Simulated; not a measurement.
Al3Cu: several calculations on one system

## 1. A change

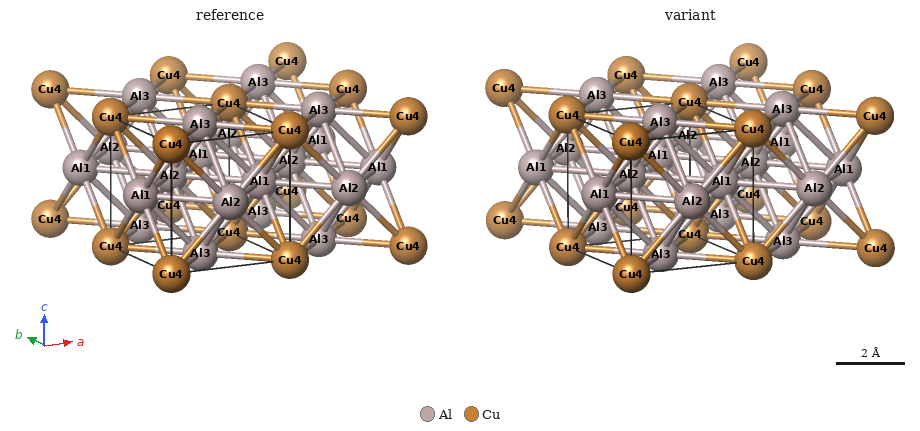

Left: a symmetric starting cell of Al3Cu. Right: the same structure after one change, at the same scale. A ball-and-stick model of the cell of the calculation, repeated 2 × 2 × 1 with one cell outlined, seen from a free direction.

Theory: DFT PBEsol, scalar-relativistic, plane waves, PAW. Settings: plane-wave cutoff 420 eV; k-point mesh 9 × 9 × 9; occupations gaussian; smearing width 0.1 eV; no spin polarisation.

Which change leads from the left to the right?

The cell is strained by +0.5 % along [1 1 1] and +3.5 % across it (volume +7.8 %), the atoms keeping their fractional coordinates. No relaxation follows. The starting cell wasn't computed here and needn't be at equilibrium, so the pressure needn't be due to the change alone.

How do the computed properties respond?

The pressure is −8.1 GPa (not all of it need come from the change, since the unchanged cell can be under pressure at this level too). The principal stresses (compression positive) are −7.8 GPa along [1 1 1] and −8.2 GPa across it. All forces vanish by symmetry. Some distances before and after: Al–Al 2.775 → 2.818 to 2.873 Å, Al–Cu 2.775 → 2.818 to 2.873 Å. The space group (tolerance 0.01 Å) goes from Pm-3m (No. 221) to R-3m (No. 166).

## 2. A change

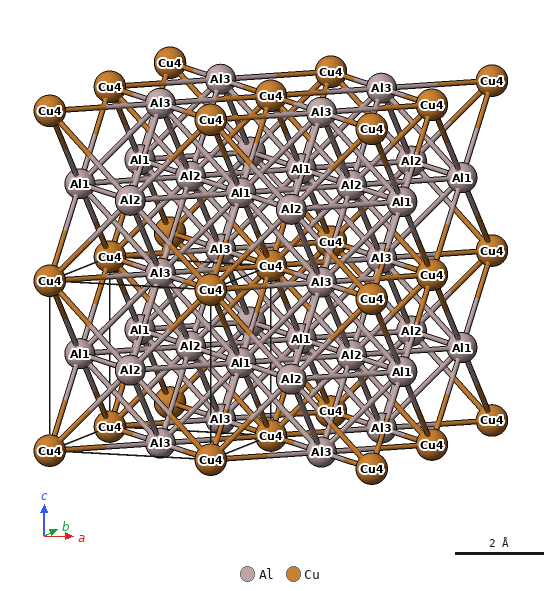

The starting point is a symmetric starting cell of Al3Cu. Style: ball-and-stick. Shown: the cell of the calculation, repeated 2 × 2 × 2 with one cell outlined, slightly off an axis.

Computed with DFT PBEsol, scalar-relativistic, plane waves, PAW. Settings: plane-wave cutoff 420 eV; k-point mesh 12 × 12 × 12; occupations gaussian; smearing width 0.1 eV; no spin polarisation.

Change: All lengths are scaled by +3.9 % (volume +12.2 %), the atoms keeping their fractional coordinates. No relaxation follows. The starting cell wasn't computed here and needn't be at equilibrium, so the pressure needn't be due to the change alone.

### What does the calculation give for the changed structure?

The pressure is −10.3 GPa (not all of it need come from the change, since the unchanged cell can be under pressure at this level too). All forces vanish by symmetry. Among the bonded contacts that change: Al–Cu 2.775 → 2.883 Å, Al–Al 2.775 → 2.883 Å. The space group stays Pm-3m (No. 221).

The changed structure in the same view:

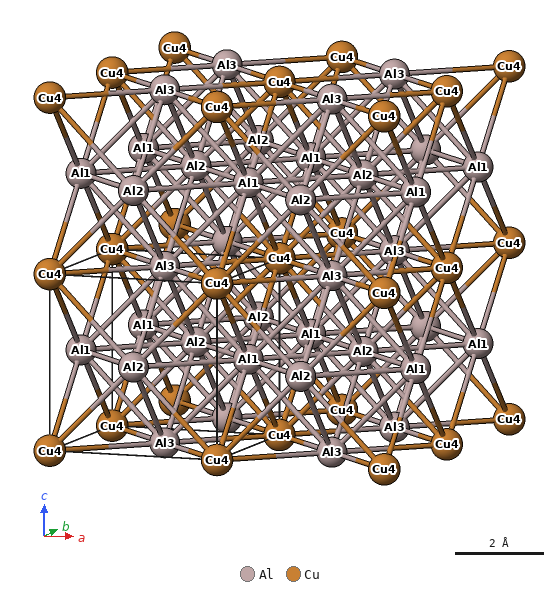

## 3. Distortion

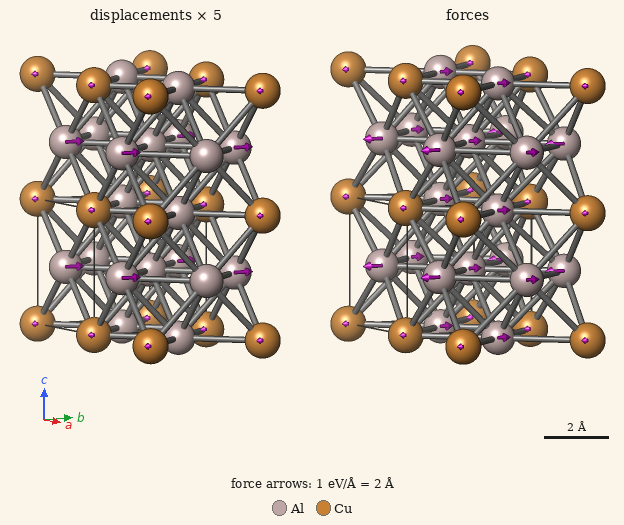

Left: a symmetric starting cell of Al₃Cu, with purple arrows for the displacements applied to it (without the part that the change of the cell carries along). Right: the displaced structure with the computed forces. Besides, the cell is strained by +10.9 % along b and +1.9 % across it (volume +15.0 %). A ball-and-stick model of the cell of the calculation, repeated 2 × 1 × 2 with one cell outlined, seen from a free direction.

Method: DFT PBEsol, scalar-relativistic, plane waves, PAW. (plane-wave cutoff 420 eV; k-point mesh 10 × 8 × 10; occupations gaussian; smearing width 0.1 eV; no spin polarisation)

How do the forces relate to the distortion?

Answer. Atoms are displaced by up to 0.13 Å (root mean square over those that move 0.10 Å) relative to the cell: Cu 0.05 Å along −b. No relaxation follows. The starting cell wasn't computed here and needn't be at equilibrium, so the pressure needn't be due to the change alone. The pressure is −10.7 GPa (not all of it need come from the change, since the unchanged cell can be under pressure at this level too). The principal stresses (compression positive) are −13.5 GPa along b and −9.3 GPa across it. The largest force is 0.34 eV/Å, on an Al atom. The forces point partly back along the displacements (cosine −0.59). Near-neighbour distances before and after: Al–Al 2.775 → 2.826 to 3.052 Å, Al–Cu 2.775 → 2.832 to 2.988 Å. The space group (tolerance 0.01 Å) goes from Pm-3m (No. 221) to P4mm (No. 99).

Cost: 3 timed runs behind this (PBEsol single point; inputs of 4 atoms) took 12 to 24 s of wall time each, on one thread (processor not recorded). Launch command: `dft run input.yaml --threads 1 --pin off --max-ram 1331MiB --backend cpu --events-out ev --progress --plain --runs-dir out`. The program was a development build.
